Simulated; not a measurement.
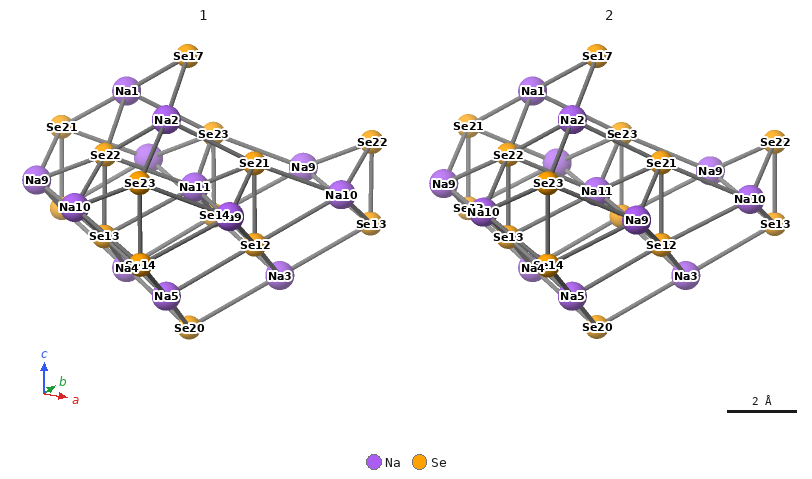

Two geometries of a defect cell of composition Na$_{11}$Se$_{12}$, drawn at one scale. One is the start of a relaxation, the other its converged end. The picture is a ball-and-stick view of the atoms within 5.8 Å of the atom that moves most (axes of the cell of the calculation, reduced to other axes), seen slightly off an axis. Lengths and directions refer to the drawn axes.

Computed with DFT PBEsol, scalar-relativistic, plane waves, PAW. (plane-wave cutoff 420 eV; k-point mesh 3 × 3 × 2; occupations gaussian; smearing width 0.05 eV; no spin polarisation; atoms relaxed in a fixed cell; force threshold 0.02 eV/Å; at most 50 steps)

**Which of the two is the end point?**

Structure 1 is the relaxed one. Case: Na vacancy, atoms relaxed. Over 3 geometry steps the energy falls by 0.102 eV per cell of the calculation. Largest force component: 0.16 eV/Å at the start, 0.0065 eV/Å at the end. The largest moves, 0.17 Å, are those of Na6, Na7, Na8, Na9, Na10 and Na11. Na11 goes along [1 1 1]. Largest moves by element: Na 0.17 Å, Se 0.09 Å. The cell doesn't change. Some distances before and after: Na10–Se14 2.956 → 3.054 Å, Na3–Se12 3.036 → 3.092 Å, Na10–Se21 2.956 → 2.901 Å, Na1–Se17 3.036 → 2.998 Å. Among the angles between lasting bonds that change: Se21–Na10–Se22 104.0° → 112.4°, Se12–Na10–Se22 125.9° → 131.8°, Na9–Se23–Na10 104.0° → 109.6°. Cost: 47 s on 4 threads of Arm Neoverse V2, with other jobs on the host, peak memory 2.2 GiB.

Limits of the set-up: the cell has an odd number of electrons but was run without spin polarisation; the periodic images lie only 8.1 Å apart, so the values are limited by the cell's size.
